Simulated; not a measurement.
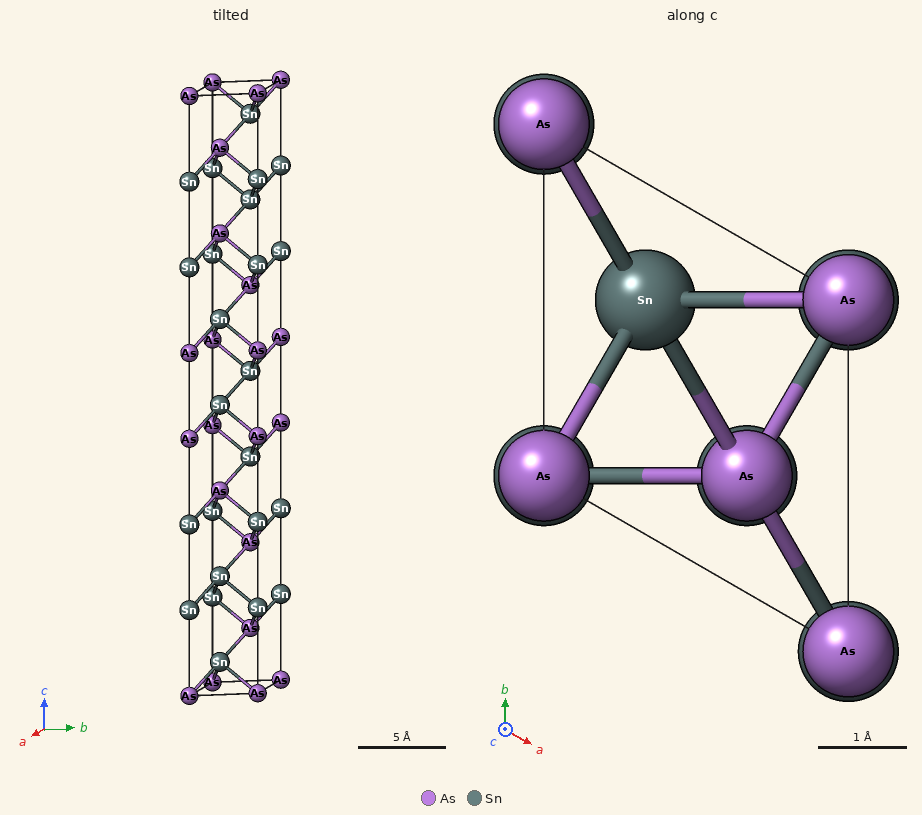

View slightly off an axis and along the c axis, drawn as a ball-and-stick model. Lines trace the edges of the conventional unit cell.

Lattice parameters: a = 4.038 Å, b = 4.038 Å, c = 35.602 Å, α = 90.00°, β = 90.00°, γ = 120.00°.

**Find the formula by counting the atoms in the cell.**

Sn$_{4}$As$_{3}$. The cell holds 12 Sn, 9 As, counting shared atoms by their share.

**Identify the Bravais lattice.**

Rhombohedral (trigonal R) lattice; the crystal system is trigonal.

**What is the topology of the bonding, in broad terms?**

The bonds build a three-dimensional framework.

The model is a structure as deposited in the Crystallography Open Database, scaled to 96.7 % of the listed volume; its atoms and cell weren't optimised. It was set up as input for a calculation with the program.
